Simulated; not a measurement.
## Band-structure calculation, with input and output: YIr2Si2 (part 2 of 2)

YIr2Si2 (P4/nmm, 10 atoms in the cell); DFT PBE, spin-orbit coupling, plane waves, PAW; cutoff 420 eV, 10×10×4 k-mesh, Gaussian smearing of 0.1 eV. The structure derives from an entry of the Crystallography Open Database.

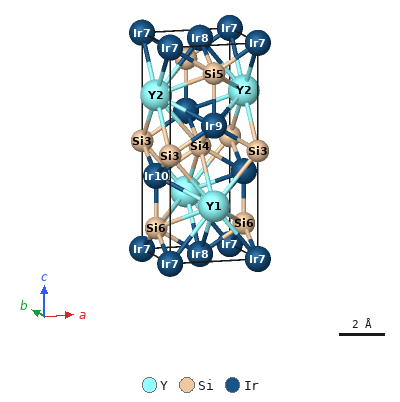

Figure 1. The structure as given in the input (ball-and-stick view of the cell of the calculation, seen slightly off an axis; atoms are numbered from 1 in the order of the input).

Output, continued:
```
  k-point 2: bands = ["-76.2886", "-76.2886", "-76.2727", "-76.2727", "-75.9684", "-75.9684", "-75.9683", "-75.9683", "-43.2378", "-43.2378", "-43.1828", "-43.1828", "-42.9137", "-42.9137", "-42.9121", "-42.9121", "-29.9030", "-29.9030", "-29.6688", "-29.6688", "-29.6688", "-29.6688", "-29.6287", "-29.6287", "-29.4748", "-29.4748", "-29.4661", "-29.4661", "-29.4183", "-29.4183", "-29.4125", "-29.4125", "-26.6885", "-26.6885", "-26.6878", "-26.6878", "-7.6893", "-7.6893", "-7.6889", "-7.6889", "-6.2957", "-6.2957", "-6.2946", "-6.2946", "-6.2099", "-6.2099", "-6.2087", "-6.2087", "4.3379", "4.3379", "4.8550", "4.8550", "6.8191", "6.8191", "8.7552", "8.7552", "9.0636", "9.0636", "9.9797", "9.9797", "10.1317", "10.1317", "10.1452", "10.1452", "10.2651", "10.2651", "10.5807", "10.5807", "10.6963", "10.6963", "10.9558", "10.9558", "11.0072", "11.0072", "12.3183", "12.3183", "12.4295", "12.4295", "12.5437", "12.5437", "12.5769", "12.5769", "12.7787", "12.7787", "13.1641", "13.1641", "13.1885", "13.1885", "13.4810", "13.4810", "13.6056", "13.6056", "14.5968", "14.5968", "15.0273", "15.0273", "15.1008", "15.1008", "15.1466", "15.1466", "15.4006", "15.4006", "15.7135", "15.7135", "16.2588", "16.2588", "16.3682", "16.3682", "16.7686", "16.7686", "17.7876", "17.7876", "17.8864", "17.8864", "18.0278", "18.0278", "18.2196", "18.2196", "18.3064", "18.3064", "19.1082", "19.1082", "19.3295", "19.3295", "19.4021", "19.4021", "19.5504", "19.5504"]
  k-point 62: bands = ["-76.2806", "-76.2806", "-76.2806", "-76.2806", "-75.9683", "-75.9683", "-75.9683", "-75.9683", "-43.2110", "-43.2110", "-43.2110", "-43.2110", "-42.9134", "-42.9134", "-42.9134", "-42.9134", "-29.8287", "-29.8287", "-29.8287", "-29.8287", "-29.6107", "-29.6107", "-29.6107", "-29.6107", "-29.4711", "-29.4711", "-29.4711", "-29.4711", "-29.4199", "-29.4199", "-29.4199", "-29.4199", "-26.6816", "-26.6816", "-26.6816", "-26.6816", "-7.7225", "-7.7225", "-7.7225", "-7.7225", "-6.3063", "-6.3063", "-6.3063", "-6.3063", "-6.2958", "-6.2958", "-6.2958", "-6.2958", "6.9788", "6.9788", "6.9788", "6.9788", "7.2392", "7.2392", "7.2392", "7.2392", "9.0814", "9.0814", "9.0814", "9.0814", "9.1821", "9.1821", "9.1821", "9.1821", "11.6978", "11.6978", "11.6978", "11.6978", "11.8390", "11.8390", "11.8390", "11.8390", "12.0909", "12.0909", "12.0909", "12.0909", "12.5141", "12.5141", "12.5141", "12.5141", "12.6831", "12.6831", "12.6831", "12.6831", "13.0347", "13.0347", "13.0347", "13.0347", "13.3480", "13.3480", "13.3480", "13.3480", "13.4480", "13.4480", "13.4480", "13.4480", "13.6503", "13.6503", "13.6503", "13.6503", "14.2455", "14.2455", "14.2455", "14.2455", "14.5913", "14.5913", "14.5913", "14.5913", "14.9565", "14.9565", "14.9565", "14.9565", "16.9024", "16.9024", "16.9024", "16.9024", "19.2015", "19.2015", "19.2015", "19.2015", "19.8603", "19.8603", "19.8603", "19.8603", "20.8948", "20.8948", "20.8948", "20.8948"]
--- Löwdin populations: 10 sites ---
  site symbol       q [e]
     0      Y     10.6563
     1      Y     10.6563
     2     Si      4.1116
     3     Si      4.1116
     4     Si      4.2475
     5     Si      4.2475
     6     Ir     16.6927
     7     Ir     16.6927
     8     Ir     16.7703
     9     Ir     16.7703
  spilling = 0.009841 (of n_electrons = 106.000000)
```

File populations.tsv:
```
# site	symbol	l	j	q
# orbitals = lowdin
# n_electrons = 106.000000
# spilling = 0.009841
0	Y	0_4S	0.5	1.974990
0	Y	0_5S	0.5	0.511622
0	Y	1_4P	0.5	1.996883
0	Y	1_4P	1.5	3.991863
0	Y	2_4D	1.5	0.897261
0	Y	2_4D	2.5	1.283661
1	Y	0_4S	0.5	1.974990
1	Y	0_5S	0.5	0.511622
1	Y	1_4P	0.5	1.996883
1	Y	1_4P	1.5	3.991863
1	Y	2_4D	1.5	0.897261
1	Y	2_4D	2.5	1.283661
2	Si	0_3S	0.5	1.258340
2	Si	1_3P	0.5	0.947598
2	Si	1_3P	1.5	1.905672
3	Si	0_3S	0.5	1.258340
3	Si	1_3P	0.5	0.947598
3	Si	1_3P	1.5	1.905672
4	Si	0_3S	0.5	1.286984
4	Si	1_3P	0.5	0.978826
4	Si	1_3P	1.5	1.981697
5	Si	0_3S	0.5	1.286984
5	Si	1_3P	0.5	0.978826
5	Si	1_3P	1.5	1.981697
6	Ir	0_5S	0.5	1.972182
6	Ir	0_6S	0.5	0.670182
6	Ir	1_5P	0.5	1.996528
6	Ir	1_5P	1.5	3.987783
6	Ir	2_5D	1.5	3.391200
6	Ir	2_5D	2.5	4.674798
7	Ir	0_5S	0.5	1.972182
7	Ir	0_6S	0.5	0.670182
7	Ir	1_5P	0.5	1.996528
7	Ir	1_5P	1.5	3.987783
7	Ir	2_5D	1.5	3.391200
7	Ir	2_5D	2.5	4.674798
8	Ir	0_5S	0.5	1.966101
8	Ir	0_6S	0.5	0.715612
8	Ir	1_5P	0.5	1.996473
8	Ir	1_5P	1.5	3.984796
8	Ir	2_5D	1.5	3.403080
8	Ir	2_5D	2.5	4.704282
9	Ir	0_5S	0.5	1.966101
9	Ir	0_6S	0.5	0.715612
9	Ir	1_5P	0.5	1.996473
9	Ir	1_5P	1.5	3.984796
9	Ir	2_5D	1.5	3.403080
9	Ir	2_5D	2.5	4.704282
```

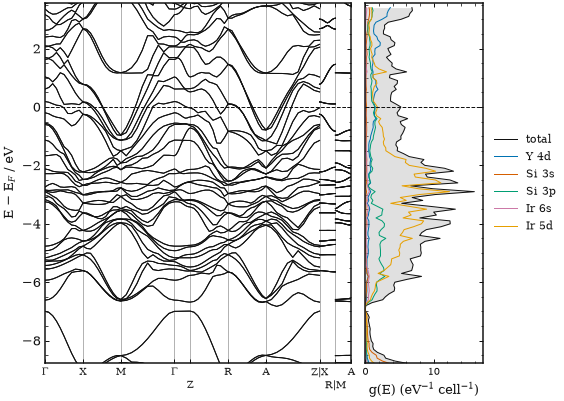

Figure 2. Band structure along Γ–X–M–Γ–Z–R–A–Z|X–R|M–A and density of states (projected on Löwdin-orthogonalised atomic shells), with energies from the Fermi level. Bands cross the Fermi level: a metal at this level of theory.

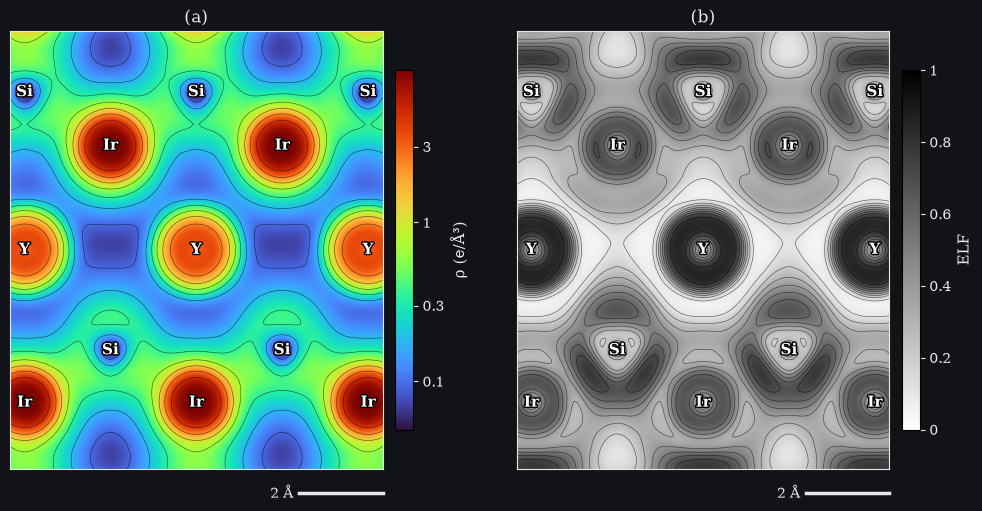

Figure 3. (a) valence pseudo-density; (b) electron localisation function on the (010) plane of the conventional cell. Atoms in the plane: Y, Si and Ir. Y–Si (3.18 Å): ρ is about 0.14 e/Å³ halfway; the ELF peaks at about 0.55 in the valence shell of Si, 1.0 Å from its nucleus, and drops to about 0.05 between the two atoms; no shared pair; the contact is polar. Si–Ir (2.42 Å): ρ at the midpoint is about 0.62 e/Å³; the ELF is about 0.55 at the midpoint. Y–Ir (3.25 Å): ρ at the midpoint is about 0.17 e/Å³; the ELF is about 0.25 at the midpoint; no localised pair between them. Away from the nuclei the density in this plane falls to 0.07 e/Å³ at its lowest. The strong features right at Y and Ir lie inside the PAW spheres (semicore, d or f shells) and say nothing about bonding. In a PAW calculation such maps are meaningful between the atoms, not at the nuclei.

The run was set up as follows.

Input file:
```yaml
crystal:
  lattice:
    - [4.1329171149, 0.0, 0.0]
    - [0.0, 4.1329171149, 0.0]
    - [0.0, 0.0, 9.8465384244]
  atoms:
    - { symbol: "Y", position: [0.5, 0.0, 0.2545751985] }
    - { symbol: "Y", position: [0.0, 0.5, 0.7454248015] }
    - { symbol: Si, position: [0.0, 0.0, 0.5] }
    - { symbol: Si, position: [0.5, 0.5, 0.5] }
    - { symbol: Si, position: [0.5, 0.0, 0.8690368404] }
    - { symbol: Si, position: [0.0, 0.5, 0.1309631596] }
    - { symbol: Ir, position: [0.0, 0.0, 0.0] }
    - { symbol: Ir, position: [0.5, 0.5, 0.0] }
    - { symbol: Ir, position: [0.5, 0.0, 0.6281237337] }
    - { symbol: Ir, position: [0.0, 0.5, 0.3718762663] }
basis:
  ecutwfc: 420
kpoints:
  mp_grid: { grid: [10, 10, 4] }
  band_path:
    path:
      - [[0.0, 0.0, 0.0], [0.0, 0.5, 0.0], [0.5, 0.5, 0.0], [0.0, 0.0, 0.0], [0.0, 0.0, 0.5], [0.0, 0.5, 0.5], [0.5, 0.5, 0.5], [0.0, 0.0, 0.5]]
      - [[0.0, 0.5, 0.0], [0.0, 0.5, 0.5]]
      - [[0.5, 0.5, 0.0], [0.5, 0.5, 0.5]]
    npoints: 10
hamiltonian:
  xc: pbe
scf:
  occupations: { method: gaussian, width: 0.1 }
output:
  forces: true
  stress: true
  eigenvalues: true
  populations: true
  dos: { projected: true, de: 0.02 }
  bader: false
  write_density: true
  write_potential: true
  elf: true
  volumetric_format: npy
magnetization:
  noncollinear: true
  spin_orbit: true
```

Command:
```bash
dft run input.yaml --threads 2 --pin off --max-ram 5120MiB --backend cpu --events-out ev --progress --plain --runs-dir out
```

Summary:

- outcome: converged
- space group (tolerance 0.01 Å): P4/nmm (129)
- electrons treated: 106
- free energy: −58121.2148 eV
- Fermi energy: 15.744 eV
- gap on the k-point mesh: none (metallic)
- net moment of the cell: 0.00 μB
- integrated absolute moment: 0.00 μB
- pressure: −0.19 GPa
- largest force (length of the vector): 0.040 eV/Å
- hardware: 2 threads of Arm Neoverse V1, 24 GiB of memory available, shared host
- wall time: 11 min (CPU time 21 min)
- peak memory: 3 GiB
